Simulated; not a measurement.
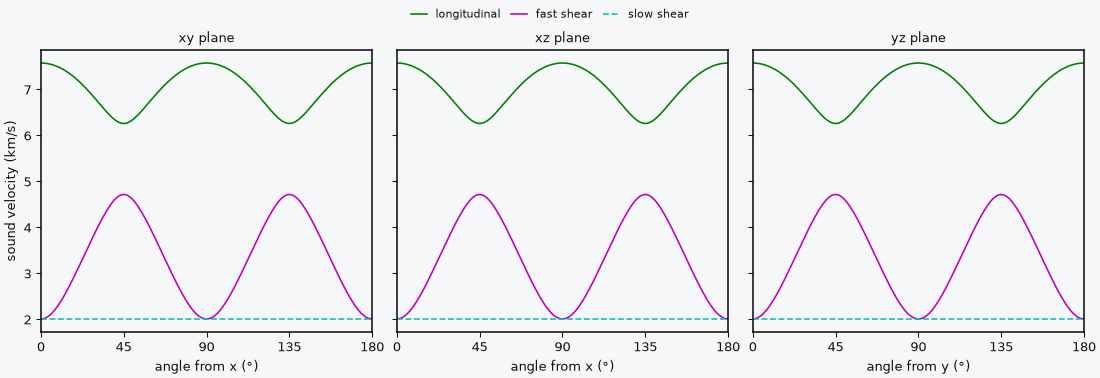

Caption: Sound velocities against the direction of travel in the xy, xz and yz planes, from the elastic constants and the density for W₃N₄, space group Pm-3m (No. 221).

Along x the longitudinal wave runs at 7.57 km/s and the transverse ones at 2.01 and 2.01 km/s, the same along y and z; along x + y they run at 6.26, 4.71 and 2.01 km/s (density 14 g/cm³). Over all directions E runs from 162 to 738 GPa, a ratio of 4.6, a strong anisotropy. E is 738 GPa along x, y and z alike, and 162 GPa along the body diagonal x + y + z. The Hill averages are K = 389 GPa and G = 121 GPa, Poisson's ratio 0.36; K/G = 3.21.

How it was computed, with an electronic-structure code: elastic stress-strain coefficients at zero temperature from small strains of the given cell, Voigt order xx yy zz yz xz xy, Cartesian axes of the cell vectors; plane waves with PAW datasets, Γ-centred k mesh. Level: LDA, no spin polarisation.

| setting | value |
| --- | --- |
| wave cutoff | 420 eV |
| k mesh | 8×8×8 |
| occupations | Fermi–Dirac |
| smearing width | 0.15 eV |
| ions | relaxed |
| strain amplitude | 0.005 |

Structure:
```yaml
crystal:
  lattice:
    - [4.15741, 0.00000, 0.00000]
    - [0.00000, 4.15741, 0.00000]
    - [0.00000, 0.00000, 4.15741]
  atoms:
    - { symbol: W, position: [0.50000, 0.50000, 0.00000] }
    - { symbol: W, position: [0.00000, 0.50000, 0.50000] }
    - { symbol: W, position: [0.50000, 0.00000, 0.50000] }
    - { symbol: N, position: [0.50000, 0.50000, 0.50000] }
    - { symbol: N, position: [0.50000, 0.00000, 0.00000] }
    - { symbol: N, position: [0.00000, 0.50000, 0.00000] }
    - { symbol: N, position: [0.00000, 0.00000, 0.50000] }
```

Limits of the calculation: cell is a saddle point at the zone centre; metal sensitive to the k mesh.

A run of the LDA elastic-constant calculation behind this (7 atoms in its input) took 39 s of wall time on 2 threads of Arm Neoverse V1, with a peak memory of 0.53 GiB. Launch command: `dft run input.yaml --threads 2 --pin off --max-ram 7168MiB --backend cpu --events-out ev --progress --plain --runs-dir out`. The host was shared, so the time is rough. The program was a development build.
